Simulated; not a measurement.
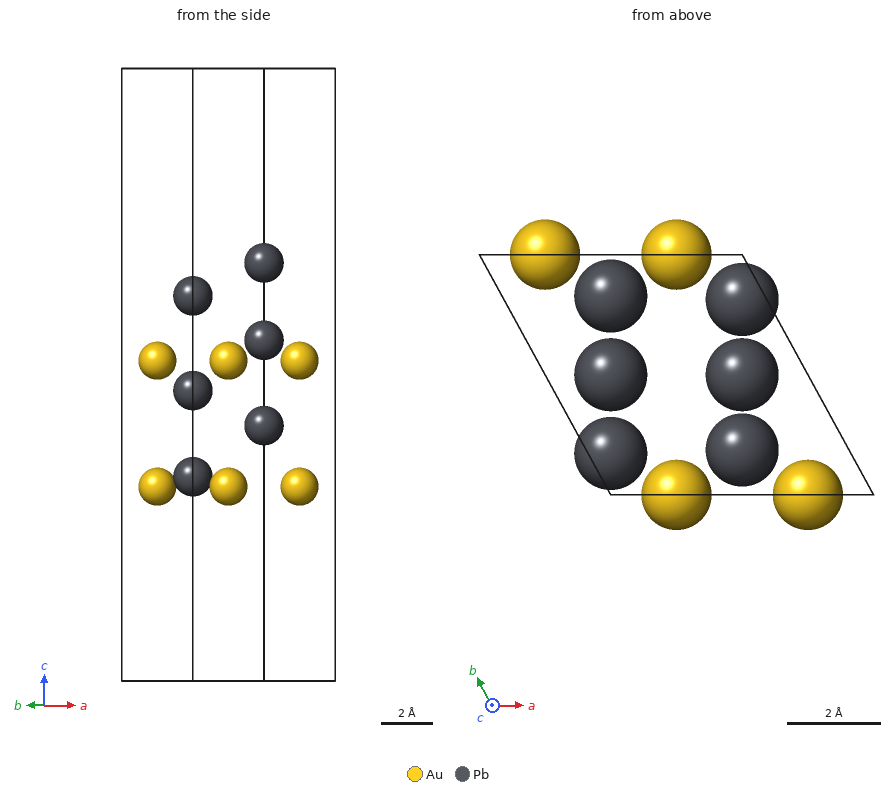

A spheres-only picture of a periodic slab, seen from the side and from above. The surface normal points up in side views; the box is the simulation cell.

The cell holds 8 Pb, 4 Au. The slab was cut from bulk Pb2Au (I4/mcm).

Estimate the thickness.

Answer. About 9 Å from the lowest to the highest atom, with about 15 Å of vacuum to the next image.

What facet is shown?

Answer. (1 1 0).

The calculation used an electronic-structure code, DFT PBEsol, scalar-relativistic, plane waves, PAW, with a 420 eV plane-wave basis, k-point mesh 7×7×1, Gaussian smearing of 0.1 eV, no spin polarisation.

Predict the work functions of both surfaces.

Answer. 3.99 eV at the top and 4.79 eV at the bottom.

It goes back to a structure as deposited in the Crystallography Open Database, from which, or from its relaxed cell, a slab was cut. The atoms were relaxed in a fixed cell with DFT PBEsol, scalar-relativistic, plane waves, PAW.

The PBEsol relaxation behind this (12 atoms in its input) took 5.2 min (wall time) on 4 threads of Arm Neoverse V1, with a peak memory of 2.4 GiB. The host was shared, and the program was a development build.
